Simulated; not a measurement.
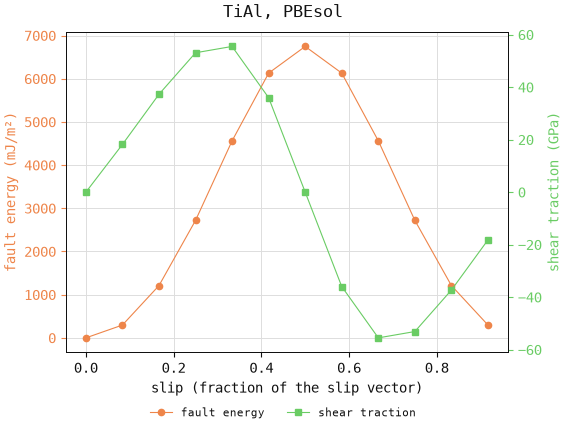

The plot gives the computed fault energy and shear traction against slip for TiAl, space group P4/mmm (No. 123).

Cell as given: a = 2.795 Å, b = 2.795 Å, c = 12.116 Å, α = 90.00°, β = 90.00°, γ = 90.00°; 6 atoms.

Computed with an electronic-structure code: rigid slide of a crystal across a plane by tilting cell vector c, one fault a cell, unrelaxed, by plane-wave density functional theory with PAW datasets, free energies less that of the undisturbed cell; scalar-relativistic. Level: PBEsol, no spin polarisation.

wave cutoff 420 eV; k mesh 21×21×5; occupations Gaussian; smearing width 0.15 eV; k shift (0, 0, 0) (mesh steps); start relaxed; height of the cut 0 (fraction of cell vector c); slip vector (1, -1) (multiples of cell vectors a and b).

The points at slip 0.5833, 0.6667, 0.75, 0.8333 and 0.9167 follow from computed ones by symmetry.

The numbers behind the figure:

| slip (fraction of the slip vector) | fault energy (mJ/m²) | shear traction (GPa) |
| --- | --- | --- |
| 0.0000 | 0.0 | 0 |
| 0.0833 | 296.6 | 18 |
| 0.1667 | 1211.0 | 37 |
| 0.2500 | 2720.1 | 53 |
| 0.3333 | 4561.0 | 56 |
| 0.4167 | 6129.9 | 36 |
| 0.5000 | 6747.4 | 0 |
| 0.5833 | 6129.9 | −36 |
| 0.6667 | 4561.0 | −56 |
| 0.7500 | 2720.1 | −53 |
| 0.8333 | 1211.0 | −37 |
| 0.9167 | 296.6 | −18 |

Time and hardware: 7 of the runs behind this (PBEsol single point; inputs of 6 atoms) took 7.3 to 41 s of wall time each (median 31 s), on 2 threads of Intel Xeon 6975P-C (Granite Rapids). Launch command: `dft run input.yaml --threads 2 --pin off --max-ram 5120MiB --backend cpu --events-out ev --progress --plain --runs-dir out`. The hosts were shared, so the times are rough. The program was a development build.
